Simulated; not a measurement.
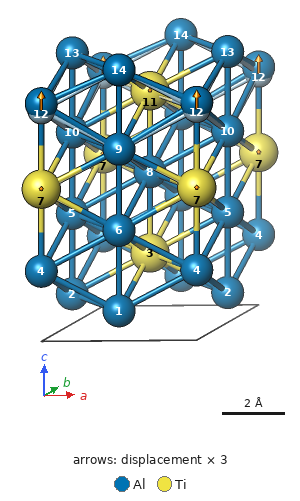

A constrained relaxation of a slab of composition Ti$_{3}$Al$_{11}$ (cut from the I4/mmm phase). The starting structure is drawn faded, the final one solid; orange arrows show the displacements, 3 times their true length.

A ball-and-stick model of the cell of the calculation, outlined in the plane, without the vacuum, seen slightly off an axis.

Case: clean slab, lower half held. The slab is the (1 1 0) face of TiAl3. 6 atoms are held fixed.

Computed with DFT PBE+D3(BJ), scalar-relativistic, plane waves, PAW. Set-up: plane-wave cutoff 420 eV; k-point mesh 7 × 7 × 1; occupations gaussian; smearing width 0.1 eV; no spin polarisation; dipole correction; atoms relaxed in a fixed cell; force threshold 0.03 eV/Å; at most 70 steps.

### Atoms of which element are displaced furthest, and by how much?

Aluminium: up to 0.22 Å, against 0.06 Å for titanium.

### What did the optimiser do to the structure, and how much energy did it gain?

The energy falls by 97.3 meV per cell of the calculation in 3 geometry steps. Largest force component left free by the constraints: 0.82 eV/Å at the start, 0.0023 eV/Å at the end. Al12 moves most: 0.22 Å along the normal (+c). By element the largest moves are Al 0.22 Å, Ti 0.06 Å. The cell stays as it was. Among the contacts that change: Ti7–Al12 2.683 → 2.849 Å, Al12–Al13 2.848 → 2.744 Å, Al10–Al12 2.848 → 2.946 Å, Al4–Ti7 2.683 → 2.739 Å.

Run time: a run of the PBE+D3(BJ) relaxation behind this (14 atoms in its input) took 2.2 min of wall time on 2 threads of Intel Xeon at 2.7 GHz, with a peak memory of 0.96 GiB. Launch command: `dft run input.yaml --threads 2 --pin off --max-ram 5120MiB --backend cpu --events-out ev --progress --plain --runs-dir out`. The host was shared with other jobs. The program was a development build.
